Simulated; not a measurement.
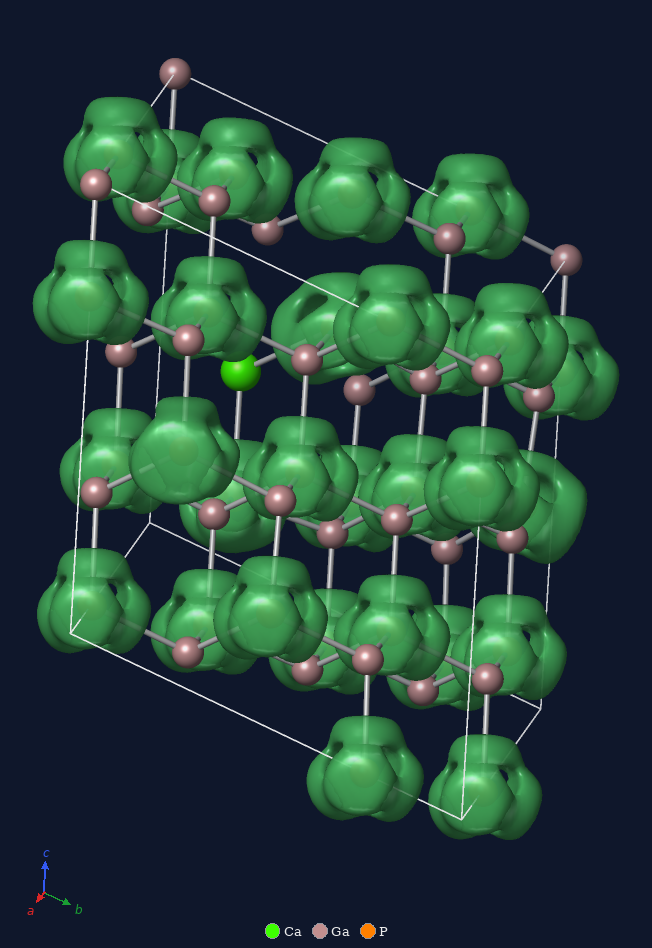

Figure. CaGa15P16 (cell charge −1, with a compensating background) (cell with a defect). Isosurface of the ELF at 0.75 (green), seen slightly off an axis. Core shells and regions of very low density are left out. Sticks mark near contacts.

Method: DFT PBEsol, scalar-relativistic, plane waves, PAW.

In a PAW calculation such maps are meaningful between the atoms, not at the nuclei.

```xyz
32
Lattice="5.4384 -5.4384 5.4384 -5.4384 5.4384 5.4384 -5.4384 -5.4384 -5.4384" Properties=species:S:1:pos:R:3 pbc="T T T"
Ca   -2.7192   -2.7192    0.0000
Ga    0.0365   -2.7026    2.7557
Ga    2.7192   -2.7192    5.4384
Ga   -0.0365   -5.4020    5.4219
Ga   -2.7026    0.0365    2.7557
Ga   -0.0365   -8.1411    2.6827
Ga   -2.7192   -2.7192    5.4384
Ga   -0.0365   -0.0365    5.4550
Ga   -2.7358   -5.4749    2.7557
Ga    0.0365   -2.7358    8.1212
Ga   -5.4020   -0.0365    5.4219
Ga   -2.7192    2.7192    5.4384
Ga   -2.7358    0.0365    8.1212
Ga   -5.4749   -2.7358    2.7557
Ga   -5.4020   -5.4020    5.4550
Ga   -8.1411   -0.0365    2.6827
P    -6.6392    1.2008    3.9200
P    -4.0834    1.3857    6.7720
P     4.0527   -4.0834    4.1049
P     1.2008   -6.6392    3.9200
P    -1.2008   -1.2008    1.5185
P    -4.0527   -4.0527    6.8026
P    -1.3857   -4.0527    4.0743
P    -4.0527   -6.7935   -1.3335
P    -1.3857   -6.7935    1.3335
P     1.3857   -4.0834    6.7720
P    -4.0527   -1.3857    4.0743
P    -6.7935   -4.0527   -1.3335
P    -1.3857   -1.3857    6.8026
P    -4.2377   -4.2377    1.5185
P    -4.0834    4.0527    4.1049
P    -6.7935   -1.3857    1.3335
```

Question: Describe the localisation domains.

Answer: The surface consists of 16 regions on P in which the atom's valence shell and bonds are merged, counted in one cell of 32 atoms. Regions shared between cells count once.

Values along some short contacts:
Ga–P (2.31 Å): the ELF peaks at about 0.90 in the valence shell of P, 1.0 Å from its nucleus, and is about 0.75 at the midpoint. Ca–P (2.63 Å): the ELF peaks at about 0.95 in the valence shell of P, 0.7 Å from its nucleus, and is about 0.50 at the midpoint.

Question: Does the calculation give a band gap?

Answer: It is gapped, with a Kohn–Sham gap of 1.8 eV at the computed k-points (the band edges may lie off the mesh, which would make the gap smaller).

Timing: the PBEsol relaxation behind this (32 atoms in its input) needed 21 s on 8 threads of Arm Neoverse V2, with a peak memory of 1.5 GiB. Command: `dft run input.yaml --threads 8 --pin off --max-ram 16384MiB --backend cpu --events-out ev --progress --plain --runs-dir out`. The host was shared with other jobs. The program was a development build.
